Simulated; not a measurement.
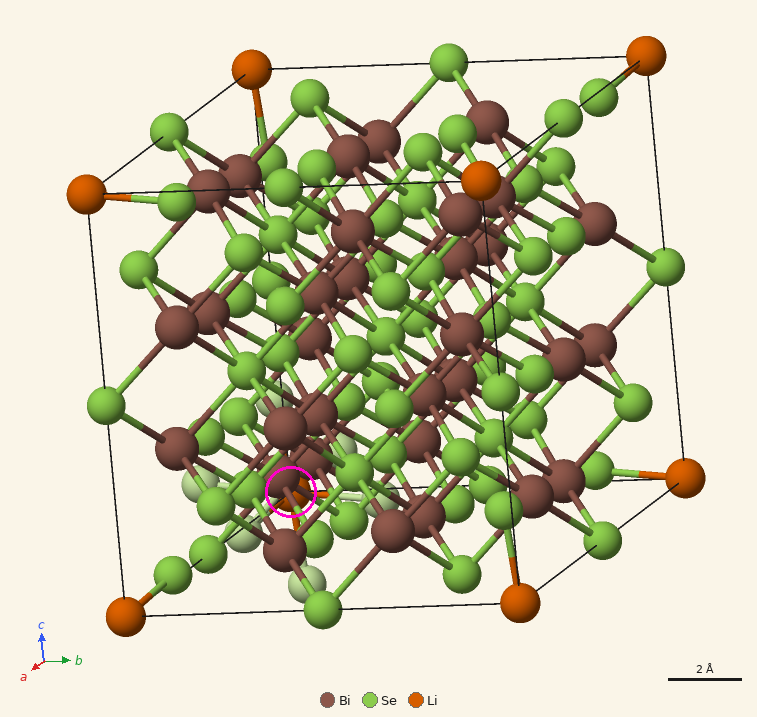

An orthographic ball-and-stick view of the structure, slightly off an axis. The edges of the simulation cell are marked. The neighbours of the ringed atom that lie outside the box are added in fainter colours.

The composition is LiBi₃₂Se₄₈.

Question: Describe the coordination of Bi.

Answer: Six Se in a distorted octahedral arrangement at about 2.8 to 3.1 Å.

Question: How far does the bonding extend?

Answer: With all bonds counted the structure is a three-dimensional framework. Leaving out the bonds to Li, what remains is Bi2Se3 layers parallel to (111).

The structure was taken from a structure listed in the Materials Project, repeated into a supercell with a point defect put in. The cell was then strained or its atoms displaced on purpose. The atoms were relaxed in a fixed cell with DFT LDA, scalar-relativistic, plane waves, PAW.

Time and hardware: the LDA relaxation behind this (81 atoms in its input) took 10 min (wall time) on 8 threads of Intel Xeon 6975P-C (Granite Rapids), with a peak memory of 9.1 GiB. The host was shared, so the time is rough. The program was a development build.
